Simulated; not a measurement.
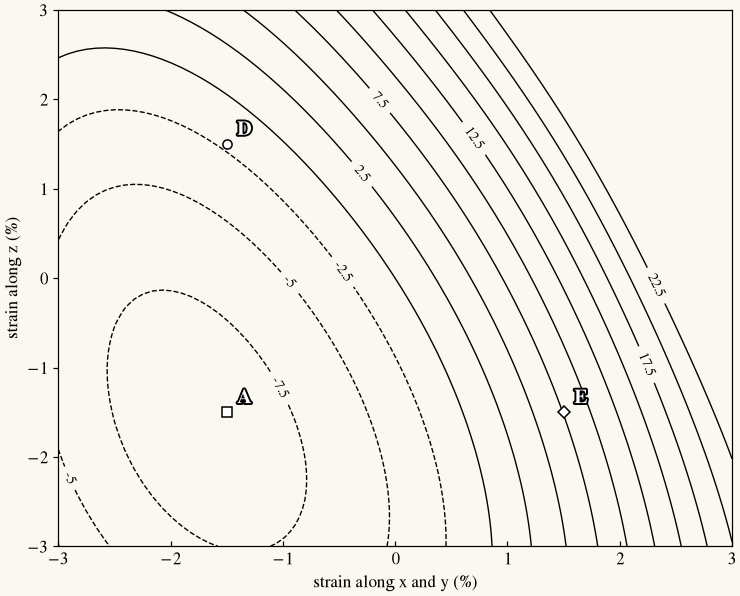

CsCdCl₃ (Pm-3m, No. 221; 5 atoms in the cell). The cell is strained homogeneously, by one strain along x and y and another along z, with fractional coordinates fixed (x, y and z along the cube axes). First axis: strain along x and y. Second axis: strain along z. The scan uses a 5 × 5 grid. Energies are in meV/atom, from the unstrained cell. The reference cell is the one listed in the database, not relaxed at this level. These are results of an electronic-structure code, DFT LDA, scalar-relativistic, plane waves, PAW, not measurements. Settings: cutoff 420 eV, k-mesh 6×6×6, gaussian smearing 0.05 eV, no spin polarisation.

In the figure: contour lines labelled in meV/atom (none above 22.5), lettered points. Between grid points the surface is interpolated.

Rank the lettered points by energy, lowest first.

Answer. A (−8.6 meV/atom), D (−2.2 meV/atom), E (7.6 meV/atom).

What kind of point is each of A, E: minimum, saddle, maximum or slope?

Answer. A: minimum; E: on a slope. (In these two coordinates alone; a stationary point may lie a little off the grid point.)
